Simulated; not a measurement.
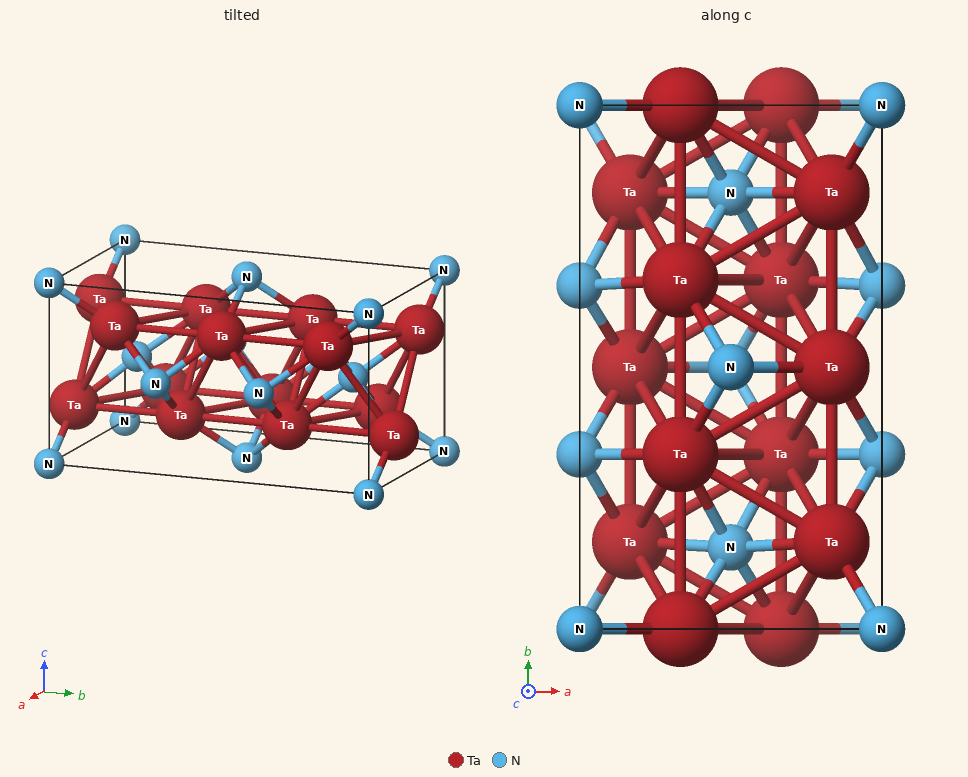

Ball-and-stick drawing of the structure, looking slightly off an axis and along the c axis. Thin lines show the conventional unit cell, with boundary atoms drawn in all their periodic places.

The cell measures a = 5.264 Å, b = 9.118 Å, c = 4.913 Å, α = 90.00°, β = 90.00°, γ = 90.00°.

Contacts drawn as bonds: N–Ta up to 2.69 Å, Ta–Ta up to 3.13 Å (cut-off distances).

Q: What ratio of elements does the structure have?

A: Ta$_{2}$N. The cell holds 12 Ta, 6 N, counting shared atoms by their share.

Q: Name the lattice type.

A: Base-centred monoclinic.

Q: Which space group does it belong to?

A: C2 (No. 5).

Q: What is N bonded to?

A: Six Ta in a distorted octahedral arrangement at about 2.1 to 2.2 Å.

Q: Describe the connectivity.

A: The bonds build a three-dimensional framework.

Origin of the cell: a structure listed in the Materials Project. The cell was then strained or its atoms displaced on purpose. It was run through an electronic-structure code as a DFT input.

At this level of theory the run's own cell isn't at rest (force components up to 1.8 eV/Å), so its distances can differ from those at equilibrium, the more so the softer the solid.

Run time: the PBEsol single point behind this (9 atoms in its input) took 59 s on 2 threads of Intel Xeon Platinum 8488C (Sapphire Rapids), with a peak memory of 1.5 GiB. The command was `dft run input.yaml --threads 2 --pin off --max-ram 5120MiB --backend cpu --events-out ev --progress --plain --runs-dir out`. The host was shared, and the program was a development build.
